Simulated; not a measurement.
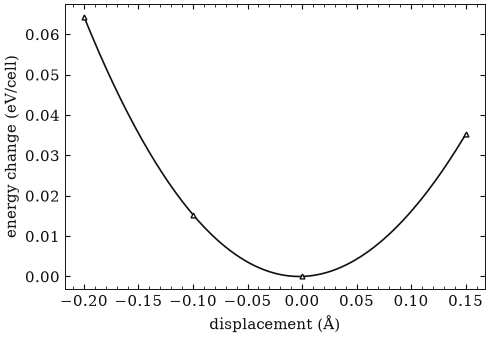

Plotted: energy change against displacement for InSb, space group P4/mmm (No. 123).

The given structure:
```xyz
2
Lattice="3.0584 0.0000 0.0000 0.0000 3.0584 0.0000 0.0000 0.0000 6.1834" Properties=species:S:1:pos:R:3 pbc="T T T"
In    0.0000    0.0000    0.0000
Sb    0.0000    0.0000    3.0917
```

How it was computed, with an electronic-structure code: all atoms of one element of a crystal moved along a line, all else fixed, by plane-wave density functional theory with PAW datasets, free energies less that of the undisturbed cell; scalar-relativistic. Level: r2SCAN, no spin polarisation.

```
       setting                              value
   wave cutoff                             500 eV
        k mesh                           20×20×10
   occupations                           Gaussian
smearing width                            0.15 eV
       k shift             (0, 0, 0) (mesh steps)
         start                            relaxed
 moved element                                 In
     direction  (0, 0, 1) (Cartesian unit vector)
```

**Is the starting structure at a minimum along this coordinate?**

Yes: the energy rises on both sides of the starting structure, which is therefore a minimum along this path.

Timing: 4 of the runs behind this (r2SCAN single point; inputs of 2 atoms) took 26 to 35 s of wall time each, on one thread of Intel Xeon 6975P-C (Granite Rapids). Launch command: `dft run input.yaml --threads 1 --pin off --max-ram 2560MiB --backend cpu --events-out ev --progress --plain --runs-dir out`. The hosts were shared, so the times are rough. The program was a development build.
